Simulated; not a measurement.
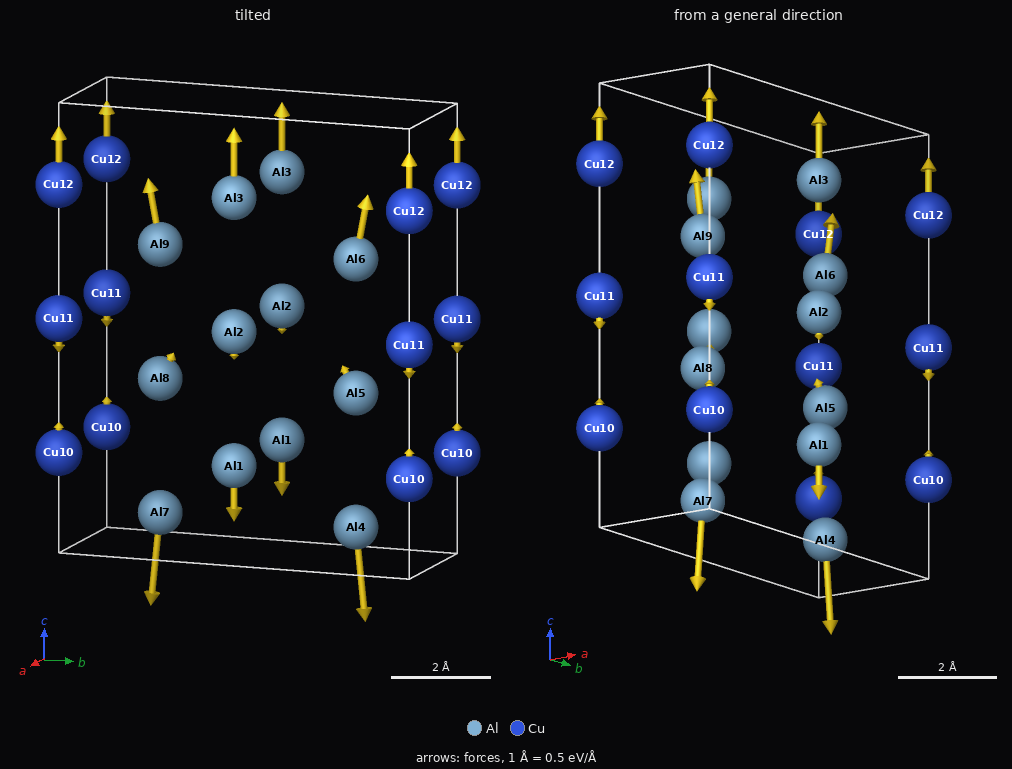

Spheres-only drawing of the structure, looking slightly off an axis and from a general direction. Lines trace the edges of the simulation cell. The arrows are the computed forces on the atoms.

System: Al$_{3}$Cu. The numbers come from DFT PBEsol, scalar-relativistic, plane waves, PAW, using a plane-wave cutoff of 420 eV, k-grid 17×6×6, Gaussian smearing of 0.15 eV, no spin polarisation.

Is the structure at a minimum of the energy?

Answer. No. The atoms still feel forces of up to about 0.77 eV/Å, far above a usual threshold of 0.01 to 0.03 eV/Å.

Name the atom under the greatest force.

Answer. Al4 and Al7, about 0.77 eV/Å.

Starting structure: a structure listed in the Materials Project. The cell was then strained or its atoms displaced on purpose. The program was used for an electronic-structure calculation on it.

Timing: the PBEsol single point behind this (12 atoms in its input) needed 70 s on 2 threads of Arm Neoverse V2, with a peak memory of 1.2 GiB. The host was shared, and the program was a development build.
